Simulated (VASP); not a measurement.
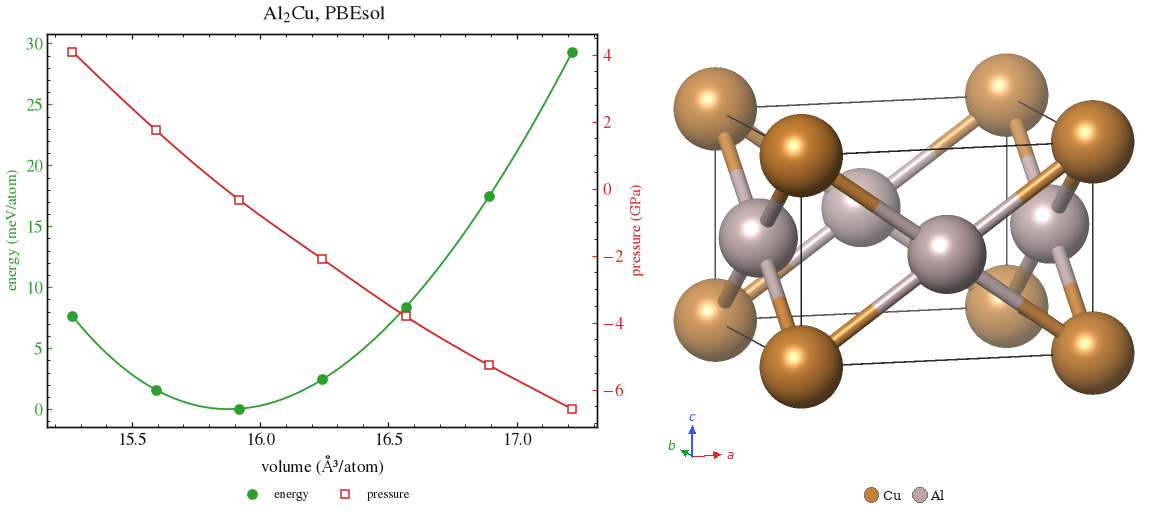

Caption: Energy and pressure against volume for Al₂Cu, space group P4/mmm (No. 123). The conventional cell is drawn beside the plot.

A third-order Birch–Murnaghan fit gives V0 = 15.88 Å³/atom, B0 = 97 GPa and B′ = 4.7. The energy is 7.62 meV/atom at volume 15.27 Å³/atom and 29.33 meV/atom at 17.22 Å³/atom; the lowest computed point is at volume 15.92 Å³/atom (0.03 meV/atom), and no other minimum shows. The pressure falls from 4.09 GPa at volume 15.27 Å³/atom to −6.58 GPa at 17.22 Å³/atom, and changes sign near 15.87 Å³/atom.

Computed with VASP 6.6.1: plane-wave DFT, no spin polarisation; energies at scaled volumes of the given cell, shape and fractions fixed, counted from the fit's minimum, third-order Birch-Murnaghan fit. Level: PBEsol.

- k mesh: 7×7×9
- occupations: Fermi–Dirac
- smearing width: 0.05 eV
- potentials: VASP PAW PBE potentials, recommended
- wave cutoff: 520 eV

Cell as given: a = 4.105 Å, b = 4.105 Å, c = 2.891 Å, α = 90.00°, β = 90.00°, γ = 90.00°; 3 atoms.

Caveats: the atomic fractions, and in a volume scan the shape, are frozen while scaling, which makes layered, chain and framework solids too stiff.

Wall times with 3 atoms in the input: PBEsol single point, 15 s; PBEsol equation of state (6 runs), 14 s to 1.8 min each. They ran on one MPI rank of Intel Xeon Platinum 8559C (Emerald Rapids). Launch command: `mpirun -np 1 vasp_std > vasp.out`. The times give a sense of scale, and aren't a controlled comparison. The hosts were shared, so the times are rough.
